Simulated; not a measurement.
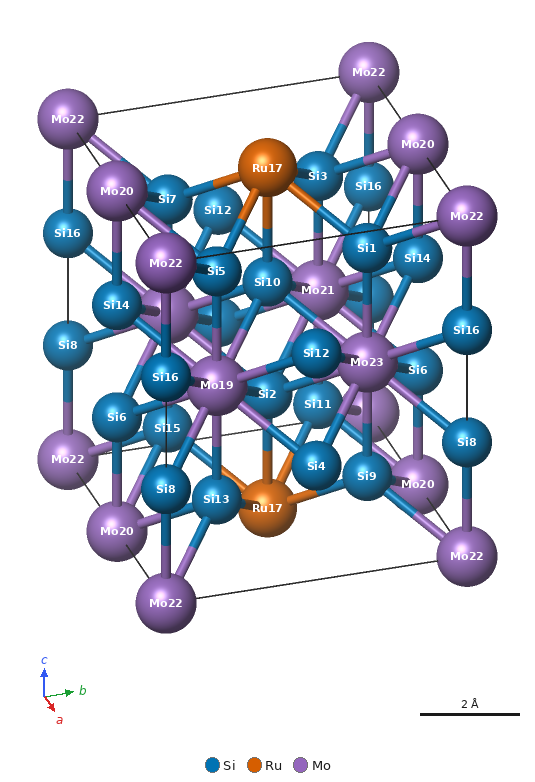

The structure as given in the input (ball-and-stick view of the cell of the calculation, seen at an oblique angle; atoms are numbered from 1 in the order of the input). An atom can appear more than once, as a periodic image.

## Mo6RuSi16: geometry relaxation (part 1 of 2)

Mo6RuSi16 (defect cell, 23 atoms in the cell), computed with DFT PBE, scalar-relativistic, plane waves, PAW, no spin polarisation.

The structure derives from an entry of the Crystallography Open Database. It belongs to a series of runs on one base structure; here: Ru on a Mo site beside a Mo vacancy, charge +0, atoms relaxed. Figures and captions count atoms from 1; the log counts them from 0 in places.

### The input
```yaml
crystal:
  lattice:
    - [-6.4336947495, 0.0, 0.0]
    - [0.0, -6.4336947495, 0.0]
    - [0.0, 0.0, 7.873019934]
  atoms:
    - { symbol: Si, position: [0.75, 0.75, 0.8350991367] }
    - { symbol: Si, position: [0.5, 0.5, 0.3350991367] }
    - { symbol: Si, position: [0.25, 0.75, 0.8350991367] }
    - { symbol: Si, position: [0.0, 0.5, 0.3350991367] }
    - { symbol: Si, position: [0.75, 0.25, 0.8350991367] }
    - { symbol: Si, position: [0.5, 0.0, 0.3350991367] }
    - { symbol: Si, position: [0.25, 0.25, 0.8350991367] }
    - { symbol: Si, position: [1.0, 1.0, 0.3350991367] }
    - { symbol: Si, position: [0.75, 0.75, 0.1649008633] }
    - { symbol: Si, position: [0.5, 0.5, 0.6649008633] }
    - { symbol: Si, position: [0.25, 0.75, 0.1649008633] }
    - { symbol: Si, position: [0.0, 0.5, 0.6649008633] }
    - { symbol: Si, position: [0.75, 0.25, 0.1649008633] }
    - { symbol: Si, position: [0.5, 0.0, 0.6649008633] }
    - { symbol: Si, position: [0.25, 0.25, 0.1649008633] }
    - { symbol: Si, position: [1.0, 1.0, 0.6649008633] }
    - { symbol: Ru, position: [0.5, 0.5, 0.0] }
    - { symbol: Mo, position: [0.25, 0.25, 0.5] }
    - { symbol: Mo, position: [0.75, 0.25, 0.5] }
    - { symbol: Mo, position: [0.5, 0.0, 0.0] }
    - { symbol: Mo, position: [0.25, 0.75, 0.5] }
    - { symbol: Mo, position: [0.0, 1.0, 0.0] }
    - { symbol: Mo, position: [0.75, 0.75, 0.5] }
basis:
  ecutwfc: 420
  xc_grid: 2
kpoints:
  mp_grid: { grid: [4, 4, 3], shift: [0.5, 0.5, 0.0] }
hamiltonian:
  xc: pbe
scf:
  occupations: { method: gaussian, width: 0.1 }
output:
  forces: true
  stress: false
  eigenvalues: true
  write_density: true
  write_potential: true
  elf: true
  volumetric_format: npy
relax:
  adjacent_minimum: "off"
  f_tol: 0.02
  max_steps: 60
```

Hardware: 4 threads of Intel Xeon @ 2.50GHz (Skylake/Cascade Lake), 189 GiB of memory available, shared host.

Launch command:
```bash
dft run input.yaml --threads 4 --pin off --max-ram 10240MiB --backend cpu --events-out ev --progress --plain --runs-dir out
```

### What the program printed
```
Engine: dft, x86_64-unknown-linux-gnu
Pseudopotentials: kind: paw
Pseudopotential: Si, paw, valence charge 4, recommended cutoff 420 eV (normal), Si.paw
Pseudopotential: Ru, paw, valence charge 16, recommended cutoff 420 eV (normal), Ru.paw
Pseudopotential: Mo, paw, valence charge 14, recommended cutoff 420 eV (normal), Mo.paw
Functional definition: PBE
  parameter kappa = 0.804
  parameter beta = 0.06672455060314922
  exchange = pbe_x(kappa = kappa, mu = beta*pi^2/3)
  correlation = pbe_c(beta = beta)
Crystal: 23 atoms, lattice volume = 325.883 Å³
Basis set: ecut = 420 eV, 6335 PW (Γ), exchange–correlation on 90×90×108 points (8 copies of the dense FFT grid, shifted against one another)
Bands: 105, of which v1, the nominal top of the filled ones, is band 82 counted from 1 (81 counted from 0)
Symmetry: 8 space group operations
Space group: Pmmm (ITA 47), of the structure as read, at distance tolerance 6.9e-5 Å
k-points: 8 of 48
Non-local potential: Si, projectors of the file, l = 0: 2, l = 1: 2, l = 2: 2
Non-local potential: Ru, projectors of the file, l = 0: 3, l = 1: 2, l = 2: 2, l = 3: 1
Non-local potential: Mo, projectors of the file, l = 0: 3, l = 1: 2, l = 2: 2, l = 3: 1
PAW form: soft (Blöchl's): semilocal exchange-correlation on the pseudo side does not see the compensation charge
PAW one-centre angular grid: Si, 110 points (default); XC on 64 Gauss nodes
PAW one-centre angular grid: Ru, 590 points (default); XC on 64 Gauss nodes
PAW one-centre angular grid: Mo, 590 points (default); XC on 64 Gauss nodes
Initial density: superposition of atomic densities (neutral atoms: chi_scale 0, normalization atom), corrected by the library's trained network
Initial wavefunctions: pseudopotential atomic-orbital guess
Functional: x = pbe(κ = 0.804, μ = 0.2195149727645171), c = pbe(β = 0.06672455060314922)
SCF iter   1: F=—  HF=-45795.413360 eV  |F-HF|=—  |Δ(HF+E_count)|=         —  Δρ=6.03e-3  dr2=2.35e-1  ethr=1.77e-3  ⟨swp⟩=8.4  Hψ=3667  notcnv=0
preconditioner: auto → Kerker (q_TF=auto, 2.433 Å⁻¹)  [metal: Δε(μ)=0.023 eV  Ē_g=6.999 eV  σ=0.100 eV  W_gap=0.13  n_scr=82 (ndim 8)  ℏωp=21.4 eV  f_vac=0.002  D(μ)=4.43/eV (n_scr^D=18)]
SCF iter   2: F=—  HF=-45795.392248 eV  |F-HF|=—  |Δ(HF+E_count)|=   2.11e-2  Δρ=3.38e-3  dr2=9.29e-2  ethr=1.43e-4  ⟨swp⟩=1.2  Hψ=970  notcnv=0  defer=3
SCF iter   3: F=—  HF=-45795.379223 eV  |F-HF|=—  |Δ(HF+E_count)|=   1.30e-2  Δρ=6.04e-4  dr2=2.84e-3  ethr=5.66e-5  ⟨swp⟩=2.0  Hψ=1049  notcnv=0  defer=3
SCF iter   4: F=—  HF=-45795.379118 eV  |F-HF|=—  |Δ(HF+E_count)|=   1.05e-4  Δρ=1.73e-4  dr2=3.87e-4  ethr=1.73e-6  ⟨swp⟩=2.0  Hψ=1133  notcnv=0  defer=3
SCF iter   5: F=—  HF=-45795.379098 eV  |F-HF|=—  |Δ(HF+E_count)|=   2.01e-5  Δρ=5.81e-5  dr2=3.10e-5  ethr=2.36e-7  ⟨swp⟩=2.4  Hψ=1099  notcnv=0  defer=3
SCF iter   6: F=-45795.379102 eV  HF=-45795.379102 eV  |F-HF|=5.12e-7  |Δ(HF+E_count)|=   4.15e-6  Δρ=2.11e-5  dr2=4.65e-6  ethr=6.10e-9  ⟨swp⟩=19.5  Hψ=7529  notcnv=0
SCF 1 converged in 6 iterations: F = -45795.379102 eV  dr2 = 4.65e-6
  greatest PAW one-centre occupation: 0.998 electrons in one spin orbital (limit 2), on the Mo atom at site 19 (counted from 0), in its partial waves of l = 0
relax step   1: F+E_penalty+E_count = -45795.37910198 eV  Δ(F+E_penalty+E_count) = +0.000e0 eV  max|allowed force component| = 4.685e-1 eV/Å  Δτ_max = 0.0000 Å  (6 SCF iters, dr2 threshold 1.00e-5 eV, accepted)
Initial density: handed on by an earlier stage of this run
Initial wavefunctions: those handed on with the density
iter 1 solved again at ethr=5.78e-5 eV; its pass at ethr=3.10e-3 eV (dr2=9.47e-2 eV) is discarded
SCF iter   1: F=—  HF=-45795.524456 eV  |F-HF|=—  |Δ(HF+E_count)|=         —  Δρ=4.27e-3  dr2=9.59e-2  ethr=5.78e-5  ⟨swp⟩=1.9  Hψ=2467  notcnv=0  defer=128
preconditioner: auto → Kerker (q_TF=auto, 2.433 Å⁻¹)  [metal: Δε(μ)=0.083 eV  Ē_g=6.977 eV  σ=0.100 eV  W_gap=0.44  n_scr=82 (ndim 8)  ℏωp=21.4 eV  f_vac=0.000  D(μ)=2.69/eV (n_scr^D=6)]
SCF iter   2: F=—  HF=-45795.512564 eV  |F-HF|=—  |Δ(HF+E_count)|=   1.19e-2  Δρ=2.51e-3  dr2=3.60e-2  ethr=5.78e-5  ⟨swp⟩=1.0  Hψ=712  notcnv=0  defer=128
SCF iter   3: F=—  HF=-45795.505825 eV  |F-HF|=—  |Δ(HF+E_count)|=   6.74e-3  Δρ=2.60e-4  dr2=3.58e-4  ethr=2.20e-5  ⟨swp⟩=2.4  Hψ=1083  notcnv=0  defer=128
SCF iter   4: F=—  HF=-45795.505926 eV  |F-HF|=—  |Δ(HF+E_count)|=   1.01e-4  Δρ=6.43e-5  dr2=2.76e-5  ethr=2.18e-7  ⟨swp⟩=2.0  Hψ=1145  notcnv=0  defer=128
iter 5 did not close the SCF: its close was put off for the readings that it lacked (scf_convergence_deferred on its scf_iter line)
SCF iter   5: F=-45795.505926 eV  HF=-45795.505927 eV  |F-HF|=1.30e-6  |Δ(HF+E_count)|=   1.12e-6  Δρ=2.03e-5  dr2=3.61e-6  ethr=1.68e-8  ⟨swp⟩=2.0  Hψ=1048  notcnv=0  defer=128
SCF iter   6: F=-45795.505928 eV  HF=-45795.505928 eV  |F-HF|=5.59e-8  |Δ(HF+E_count)|=   4.95e-7  Δρ=7.26e-6  dr2=5.01e-7  ethr=2.20e-9  ⟨swp⟩=18.9  Hψ=7471  notcnv=0
SCF 2 converged in 6 iterations: F = -45795.505928 eV  dr2 = 5.01e-7
  greatest PAW one-centre occupation: 0.998 electrons in one spin orbital (limit 2), on the Mo atom at site 21 (counted from 0), in its partial waves of l = 0
relax step   2: F+E_penalty+E_count = -45795.50592765 eV  Δ(F+E_penalty+E_count) = -1.268e-1 eV  max|allowed force component| = 4.328e-1 eV/Å  Δτ_max = 0.0595 Å  (6 SCF iters, dr2 threshold 1.37e-5 eV, accepted)
SCF iter   1: F=—  HF=-45795.531311 eV  |F-HF|=—  |Δ(HF+E_count)|=         —  Δρ=1.70e-3  dr2=1.80e-2  ethr=4.01e-5  ⟨swp⟩=2.0  Hψ=1518  notcnv=0  defer=130
preconditioner: auto → Resta (q_TF=auto, 2.433 Å⁻¹)  ε∞=10.4  [insulator: Δε(μ)=0.127 eV  Ē_g=6.969 eV  σ=0.100 eV  W_gap=0.60  n_scr=82 (ndim 8)  ℏωp=21.4 eV  f_vac=0.000  D(μ)=2.70/eV (n_scr^D=6)  ε∞_Penn≈10.4]
SCF iter   2: F=—  HF=-45795.528611 eV  |F-HF|=—  |Δ(HF+E_count)|=   2.70e-3  Δρ=9.71e-4  dr2=5.19e-3  ethr=1.09e-5  ⟨swp⟩=1.0  Hψ=968  notcnv=0  defer=130
SCF iter   3: F=—  HF=-45795.527731 eV  |F-HF|=—  |Δ(HF+E_count)|=   8.80e-4  Δρ=9.73e-5  dr2=2.20e-5  ethr=3.16e-6  ⟨swp⟩=2.1  Hψ=1084  notcnv=0  defer=130
iter 4 did not close the SCF: its close was put off for the readings that it lacked (scf_convergence_deferred on its scf_iter line)
SCF iter   4: F=-45795.527728 eV  HF=-45795.527729 eV  |F-HF|=5.78e-7  |Δ(HF+E_count)|=   2.49e-6  Δρ=1.37e-5  dr2=9.80e-7  ethr=1.34e-8  ⟨swp⟩=2.0  Hψ=1277  notcnv=0  defer=130
iter 5 did not close the SCF: its close was put off for the readings that it lacked (scf_convergence_deferred on its scf_iter line)
SCF iter   5: F=-45795.527728 eV  HF=-45795.527728 eV  |F-HF|=1.89e-8  |Δ(HF+E_count)|=   1.28e-7  Δρ=3.31e-6  dr2=5.35e-8  ethr=5.98e-10  ⟨swp⟩=2.0  Hψ=1212  notcnv=0  defer=130
SCF iter   6: F=-45795.527728 eV  HF=-45795.527728 eV  |F-HF|=1.08e-9  |Δ(HF+E_count)|=   4.35e-9  Δρ=8.79e-7  dr2=4.39e-9  ethr=3.26e-11  ⟨swp⟩=15.6  Hψ=6360  notcnv=0
SCF 3 converged in 6 iterations: F = -45795.527728 eV  dr2 = 4.39e-9
relax step   3: F+E_penalty+E_count = -45795.52772848 eV  Δ(F+E_penalty+E_count) = -2.180e-2 eV  max|allowed force component| = 5.913e-2 eV/Å  Δτ_max = 0.0214 Å  (6 SCF iters, dr2 threshold 1.17e-5 eV, accepted)
SCF iter   1: F=—  HF=-45795.528247 eV  |F-HF|=—  |Δ(HF+E_count)|=         —  Δρ=2.66e-4  dr2=5.16e-4  ethr=7.41e-6  ⟨swp⟩=2.5  Hψ=1423  notcnv=0  defer=3
preconditioner: auto → Resta (q_TF=auto, 2.433 Å⁻¹)  ε∞=10.4  [insulator: Δε(μ)=0.130 eV  Ē_g=6.968 eV  σ=0.100 eV  W_gap=0.62  n_scr=82 (ndim 8)  ℏωp=21.4 eV  f_vac=0.000  D(μ)=2.67/eV (n_scr^D=6)  ε∞_Penn≈10.4]
SCF iter   2: F=—  HF=-45795.528173 eV  |F-HF|=—  |Δ(HF+E_count)|=   7.36e-5  Δρ=1.45e-4  dr2=1.41e-4  ethr=3.15e-7  ⟨swp⟩=1.0  Hψ=968  notcnv=0  defer=3
SCF iter   3: F=—  HF=-45795.528135 eV  |F-HF|=—  |Δ(HF+E_count)|=   3.78e-5  Δρ=1.76e-5  dr2=8.10e-7  ethr=8.57e-8  ⟨swp⟩=2.0  Hψ=1126  notcnv=0  defer=3
SCF iter   4: F=—  HF=-45795.528304 eV  |F-HF|=—  |Δ(HF+E_count)|=   1.69e-4  Δρ=3.94e-6  dr2=3.53e-8  ethr=6.10e-11  ⟨swp⟩=13.9  Hψ=6807  notcnv=0
iter 5 did not close the SCF: its close was put off for the readings that it lacked (scf_convergence_deferred on its scf_iter line)
SCF iter   5: F=-45795.528304 eV  HF=-45795.528304 eV  |F-HF|=9.02e-10  |Δ(HF+E_count)|=   2.12e-9  Δρ=7.12e-7  dr2=1.83e-9  ethr=2.15e-11  ⟨swp⟩=2.0  Hψ=1012  notcnv=0
SCF iter   6: F=-45795.528304 eV  HF=-45795.528304 eV  |F-HF|=5.09e-11  |Δ(HF+E_count)|=  7.28e-11  Δρ=1.54e-7  dr2=1.01e-10  ethr=1.12e-12  ⟨swp⟩=5.2  Hψ=4523  notcnv=0
SCF 4 converged in 6 iterations: F = -45795.528304 eV  dr2 = 1.01e-10
relax step   4: F+E_penalty+E_count = -45795.52830412 eV  Δ(F+E_penalty+E_count) = -5.756e-4 eV  max|allowed force component| = 2.448e-2 eV/Å  Δτ_max = 0.0052 Å  (6 SCF iters, accepted)
SCF iter   1: F=—  HF=-45795.528231 eV  |F-HF|=—  |Δ(HF+E_count)|=         —  Δρ=7.23e-5  dr2=3.72e-5  ethr=2.30e-7  ⟨swp⟩=2.1  Hψ=1463  notcnv=0
preconditioner: auto → Resta (q_TF=auto, 2.433 Å⁻¹)  ε∞=10.4  [insulator: Δε(μ)=0.128 eV  Ē_g=6.968 eV  σ=0.100 eV  W_gap=0.61  n_scr=82 (ndim 8)  ℏωp=21.4 eV  f_vac=0.000  D(μ)=2.70/eV (n_scr^D=6)  ε∞_Penn≈10.4]
SCF iter   2: F=—  HF=-45795.528392 eV  |F-HF|=—  |Δ(HF+E_count)|=   1.61e-4  Δρ=3.91e-5  dr2=1.05e-5  ethr=2.27e-8  ⟨swp⟩=1.0  Hψ=968  notcnv=0
iter 3 did not close the SCF: its close was put off for the readings that it lacked (scf_convergence_deferred on its scf_iter line)
SCF iter   3: F=-45795.528390 eV  HF=-45795.528390 eV  |F-HF|=1.53e-8  |Δ(HF+E_count)|=   2.21e-6  Δρ=4.44e-6  dr2=4.96e-8  ethr=6.41e-9  ⟨swp⟩=2.0  Hψ=1086  notcnv=0
iter 4 did not close the SCF: its close was put off for the readings that it lacked (scf_convergence_deferred on its scf_iter line)
SCF iter   4: F=-45795.528390 eV  HF=-45795.528390 eV  |F-HF|=1.16e-9  |Δ(HF+E_count)|=   2.23e-9  Δρ=8.97e-7  dr2=2.81e-9  ethr=3.02e-11  ⟨swp⟩=2.0  Hψ=1209  notcnv=0
iter 5 did not close the SCF: its close was put off for the readings that it lacked (scf_convergence_deferred on its scf_iter line)
SCF iter   5: F=-45795.528390 eV  HF=-45795.528390 eV  |F-HF|=1.67e-10  |Δ(HF+E_count)|=  7.28e-11  Δρ=2.41e-7  dr2=3.54e-10  ethr=1.71e-12  ⟨swp⟩=2.0  Hψ=1096  notcnv=0
SCF iter   6: F=-45795.528390 eV  HF=-45795.528390 eV  |F-HF|=1.46e-11  |Δ(HF+E_count)|=  7.28e-12  Δρ=6.81e-8  dr2=3.29e-11  ethr=1.00e-12  ⟨swp⟩=9.8  Hψ=4702  notcnv=0
SCF 5 converged in 6 iterations: F = -45795.528390 eV  dr2 = 3.29e-11
relax step   5: F+E_penalty+E_count = -45795.52838978 eV  Δ(F+E_penalty+E_count) = -8.566e-5 eV  max|allowed force component| = 4.424e-4 eV/Å  Δτ_max = 0.0016 Å  (6 SCF iters, accepted)
```

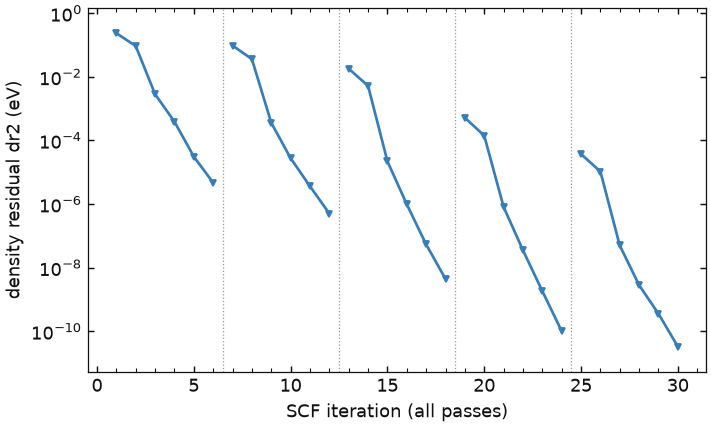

Convergence of the self-consistent field: density residual dr2 against the SCF iteration. The dotted lines part the SCF passes of the relaxation: geometry steps, rejected trials and re-solves on a re-selected basis. The 5 passes take 6 iterations each, 30 in all.

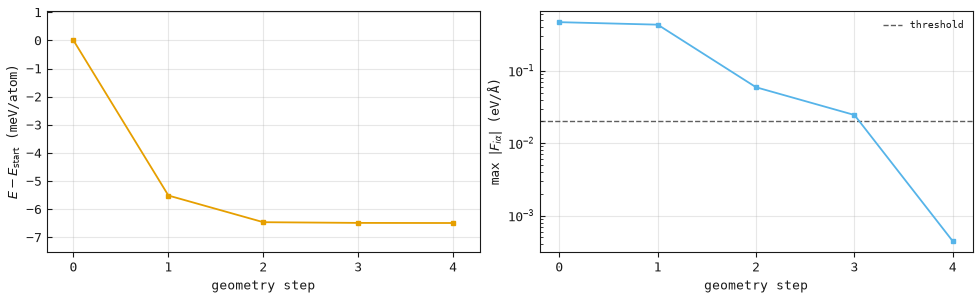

Progress of the relaxation, step by step (the first geometry is step 0 here and step 1 in the log).

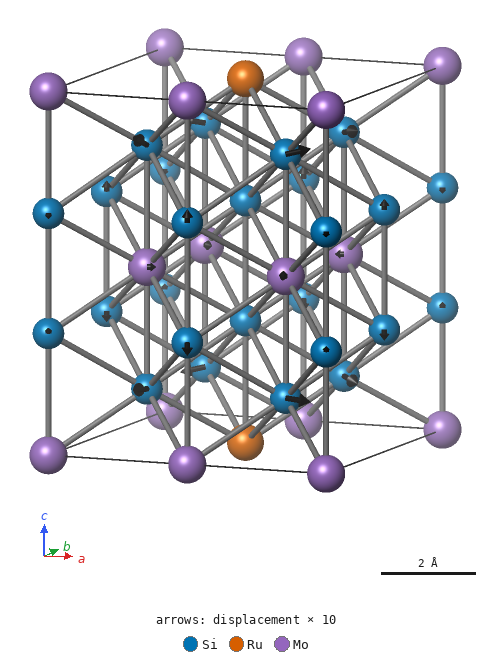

The starting structure with the displacements as black arrows, magnified 10 times (ball-and-stick view of the cell of the calculation, seen slightly off an axis). The largest moves, 0.056 Å, are those of 8 atoms (Si1, Si3, Si5, Si7 and others). By element the largest moves are Si 0.056 Å, Mo 0.020 Å. Ru stays in place. The lattice vectors keep their values. Among the contacts that change: Si6–Si14 2.597 → 2.656 Å, Si1–Si12 2.640 → 2.587 Å, Si4–Si12 2.597 → 2.644 Å, Si11–Mo20 2.619 → 2.661 Å. After 4 geometry steps the energy has fallen by 6.5 meV per atom. The largest force component goes from 0.47 to 0.00044 eV/Å. (Atoms are counted from 1 in the order of the input.)

```
SCF converged after 6 iterations
Free energy (F): -45795.528390 eV
Harris-Foulkes:  -45795.528390 eV  (|F-HF|=1.46e-11)
Internal energy: -45795.514928 eV  (E = F + TS)
E sigma→0 (E₀):  -45795.521659 eV
Entropy (-TS):   -0.013461 eV (-0.585 meV/atom)
Fermi energy:    14.589353 eV
--- Per-component energies (eV) ---
  E_band       = -516.085862
  E_kinetic    = 3851.837935
  E_local      = -9929.842469  (includes V_loc(G=0)·N_el)
  E_nonlocal   = 1598.208204
  E_hartree    = 3740.706254
  E_xc         = -2198.821135
  E_vxc        = -2394.823593  (∫ρ·V_xc dr)
  E_paw        = -30870.013857  (= ΣΔE_a)
  E_vpaw       = -1122.878601  (= ΣTr[D̂ρ^β])
  E_aug_tail   = 0.000136  (compensation charges beyond the density's cutoff)
  E_ewald      = -11987.589996
  E_smearing   = -0.013461  (= −TS)
  E_closure    = -0.000000  (closes the sum)
  Σ components = -45795.528390   (vs F -45795.528390, Δ=0.00e0)
--- Forces (eV/Å), atoms counted from 1 ---
  atom   1  Si    -0.00009169    -0.00039602     0.00006653
  atom   2  Si     0.00000000     0.00000000    -0.00044243
  atom   3  Si     0.00009169    -0.00039602     0.00006653
  atom   4  Si     0.00000000     0.00000000     0.00004089
  atom   5  Si    -0.00009169     0.00039602     0.00006653
  atom   6  Si     0.00000000     0.00000000    -0.00022787
  atom   7  Si     0.00009169     0.00039602     0.00006653
  atom   8  Si     0.00000000     0.00000000    -0.00019207
  atom   9  Si    -0.00009169    -0.00039602    -0.00006653
  atom  10  Si     0.00000000     0.00000000     0.00044243
  atom  11  Si     0.00009169    -0.00039602    -0.00006653
  atom  12  Si     0.00000000     0.00000000    -0.00004089
  atom  13  Si    -0.00009169     0.00039602    -0.00006653
  atom  14  Si     0.00000000     0.00000000     0.00022787
  atom  15  Si     0.00009169     0.00039602    -0.00006653
  atom  16  Si     0.00000000     0.00000000     0.00019207
  atom  17  Ru     0.00000000     0.00000000     0.00000000
  atom  18  Mo     0.00009338    -0.00001690     0.00000000
  atom  19  Mo    -0.00009338    -0.00001690     0.00000000
  atom  20  Mo     0.00000000     0.00000000     0.00000000
  atom  21  Mo     0.00009338     0.00001690     0.00000000
  atom  22  Mo     0.00000000     0.00000000     0.00000000
  atom  23  Mo    -0.00009338     0.00001690     0.00000000
  max |Σ_I F_I| component: 8.67e-18 eV/Å
--- Band table (eV; the first three rows and the last of 8) ---
  k-point 0: bands = ["-58.5996", "-46.1988", "-46.1881", "-46.1726", "-46.1724", "-46.1573", "-46.0571", "-28.6763", "-28.6596", "-28.5194", "-20.4770", "-20.4607", "-20.4416", "-20.4340", "-20.4289", "-20.4243", "-20.3689", "-20.3407", "-20.3404", "-20.3319", "-20.3162", "-20.2539", "-20.2401", "-20.2343", "-20.2227", "-20.2156", "-20.2080", "-20.1757", "1.4767", "3.2135", "4.0210", "4.1443", "4.8422", "5.2330", "5.2631", "5.4529", "5.4637", "5.5979", "5.8631", "6.5217", "6.5827", "7.3626", "8.0597", "8.1967", "8.2810", "8.5789", "8.7887", "9.0694", "9.1789", "9.3027", "9.4085", "10.2882", "10.3622", "10.7849", "10.8034", "10.8644", "11.2415", "11.2719", "11.3130", "11.4643", "11.6017", "11.6291", "11.8873", "11.9571", "12.1023", "12.1267", "12.1369", "12.2075", "12.2818", "12.3118", "12.5857", "12.7289", "12.9055", "13.1066", "13.3128", "13.3410", "13.4573", "13.6943", "13.7298", "14.0159", "14.0739", "14.2726", "15.0359", "15.4735", "15.6379", "16.0020", "16.0613", "16.3657", "16.4654", "16.6735", "16.8122", "16.8608", "17.0244", "17.1654", "17.4423", "17.5267", "17.5529", "17.6070", "17.7351", "17.7758", "17.8599", "17.9715", "18.0478", "18.0775", "18.1889"]
```

Run time: the PBE relaxation behind this (23 atoms in its input) took 51 s of wall time on 4 threads of Intel Xeon at 2.5 GHz (Skylake/Cascade Lake). The machine was shared, so the time is rough. The program was a development build.
